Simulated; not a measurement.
**Si4C4N: single-point calculation (part 1 of 3)**

- system: Si4C4N (slab, 9 atoms in the cell)
- method: DFT, PBEsol, plane waves, PAW, spin-polarised

The structure derives from an entry of the Crystallography Open Database. Some settings of this run were made unusual or wrong on purpose.

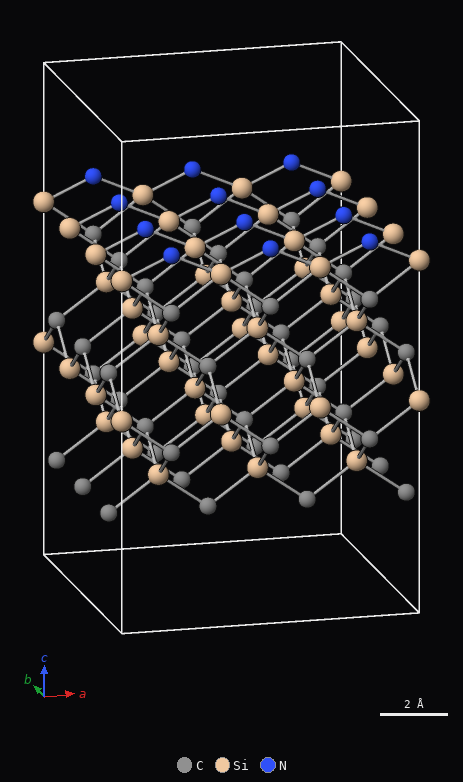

*The structure as given in the input (ball-and-stick view of the 3 × 3 repeat of the cell, with the vacuum cut short, seen slightly off an axis).*

**Input**
```yaml
crystal:
  lattice:
    - [3.0806203182, 0.0, 0.0]
    - [0.0, 3.0806203182, 0.0]
    - [0.0, 0.0, 26.6241463104]
  atoms:
    - { symbol: C, position: [0.0, 0.5, 0.3192590629] }
    - { symbol: Si, position: [0.5, 0.5, 0.3601679335] }
    - { symbol: C, position: [0.5, 0.0, 0.4010768042] }
    - { symbol: Si, position: [0.0, 0.0, 0.4419856749] }
    - { symbol: C, position: [0.0, 0.5, 0.4830872636] }
    - { symbol: Si, position: [0.5, 0.5, 0.5238468577] }
    - { symbol: C, position: [0.5, 0.0, 0.5645528989] }
    - { symbol: Si, position: [0.0, 0.0, 0.6062020505] }
    - { symbol: "N", position: [0.5, 0.0, 0.6321498681], spin: 3.0 }
basis:
  ecutwfc: 420
kpoints:
  mp_grid: { grid: [9, 8, 2] }
hamiltonian:
  xc: pbesol
scf:
  occupations: { method: gaussian, width: 0.05 }
  max_iter: 75
output:
  forces: true
  eigenvalues: true
magnetization:
  spin_polarized: true
efield:
  axis: 3
  dipole_correction: true
  ramp_width: 0.04
```

Run as:
```bash
dft run input.yaml --threads 2 --pin off --max-ram 5120MiB --backend cpu --events-out ev --progress --plain --runs-dir out
```

**What the program printed**
```
Engine: dft, x86_64-unknown-linux-gnu
Pseudopotentials: kind: paw
Pseudopotential: C, paw, valence charge 4, recommended cutoff 420 eV (normal), C.paw
Pseudopotential: Si, paw, valence charge 4, recommended cutoff 420 eV (normal), Si.paw
Pseudopotential: N, paw, valence charge 5, recommended cutoff 420 eV (normal), N.paw
Functional definition: PBEsol
  exchange = pbesol_x
  correlation = pbesol_c
Crystal: 9 atoms, lattice volume = 252.669 Å³
Basis set: ecut = 420 eV, 4985 PW (Γ), exchange–correlation on 48×48×360 points (8 copies of the dense FFT grid, shifted against one another)
Bands: 29, of which v1, the nominal top of the filled ones, is band 19 counted from 1 (18 counted from 0)
Symmetry: 4 space group operations
k-points: 50 of 144
Non-local potential: C, projectors of the file, l = 0: 2, l = 1: 2, l = 2: 1
Non-local potential: Si, projectors of the file, l = 0: 2, l = 1: 2, l = 2: 2
Non-local potential: N, projectors of the file, l = 0: 2, l = 1: 2, l = 2: 1
PAW form: soft (Blöchl's): semilocal exchange-correlation on the pseudo side does not see the compensation charge
PAW frozen core: C, regenerated for the run's functional, and the local potential with it (the file was generated under x = pbe(κ = 0.804, μ = 0.2195149727645171), c = pbe(β = 0.06672455060314922))
PAW frozen core: Si, regenerated for the run's functional, and the local potential with it (the file was generated under x = pbe(κ = 0.804, μ = 0.2195149727645171), c = pbe(β = 0.06672455060314922))
PAW frozen core: N, regenerated for the run's functional, and the local potential with it (the file was generated under x = pbe(κ = 0.804, μ = 0.2195149727645171), c = pbe(β = 0.06672455060314922))
PAW one-centre angular grid: C, 110 points (default); XC on 64 Gauss nodes
PAW one-centre angular grid: Si, 110 points (default); XC on 64 Gauss nodes
PAW one-centre angular grid: N, 110 points (default); XC on 64 Gauss nodes
Initial density: superposition of atomic densities (neutral atoms: chi_scale 0, normalization atom)
Starting moments: Σ|m| = 3 μB on 1 of 9 sites
Initial wavefunctions: pseudopotential atomic-orbital guess
Functional: x = pbesol(κ = 0.804, μ = 0.12345679012345678), c = pbesol(β = 0.046)
```

The run behind this (9 atoms in its input) took 1.9 min of wall time on 2 threads of Intel Xeon Platinum 8259CL (Skylake/Cascade Lake), with a peak memory of 0.9 GiB. The host was shared, and the program was a development build.
